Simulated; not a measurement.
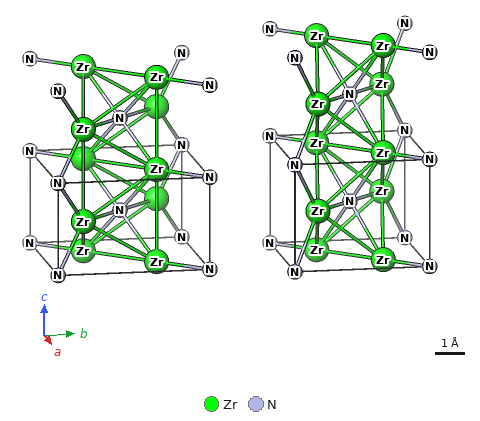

Two geometries of solid Zr₂N (set up in P4_2/mnm), drawn at one scale. One is the start of a relaxation, the other its converged end. Style: ball-and-stick. Shown: the cell of the calculation, repeated 1 × 1 × 2 with one cell outlined, slightly off an axis.

Computed with DFT PBEsol, scalar-relativistic, plane waves, PAW. (plane-wave cutoff 420 eV; k-point mesh 1 × 1 × 1; occupations gaussian; smearing width 0.1 eV; no spin polarisation; cell and atoms relaxed; force threshold 0.01 eV/Å; at most 60 steps)

Q: Which geometry has the lower energy?

A: The right one is the relaxed one. Case: relaxed kmesh: [1, 1, 1] Gamma-centred. The largest moves relative to the cell, 0.033 Å, are those of Zr atoms. N stays in place. The drawn cell changes as follows: a = b 5.413 → 4.806 Å (−11.2 %), c 3.308 → 3.844 Å (+16.2 %); the volume changes by −8.4 %. Near-neighbour distances that change, for instance: Zr–Zr 3.308 → 3.844 Å, Zr–Zr 3.892 → 3.444 Å, N–Zr 2.267 → 1.979 Å, Zr–Zr 3.121 → 2.838 Å. Among the angles between lasting bonds that change: Zr–N–Zr 86.7° → 72.9°, Zr–N–Zr 93.3° → 107.1°. The space group stays P4_2/mnm (No. 136). The energy falls by 524 meV per atom in 10 accepted moves (13 points after the start). Largest force component: 0.074 eV/Å at the start, under 0.0001 eV/Å at the end. The pressure goes from 5.30 to 0.01 GPa. The line search rejected the trial step at point 5 of the run, counted from 0. The SCF was repeated twice at an unchanged geometry on a basis and grid sized afresh for the cell, which shifted the energy by 3.9 meV per atom at most. The run took 8.8 s on 1 thread of Arm Neoverse V1 (shared host), peak memory 0.3 GiB.
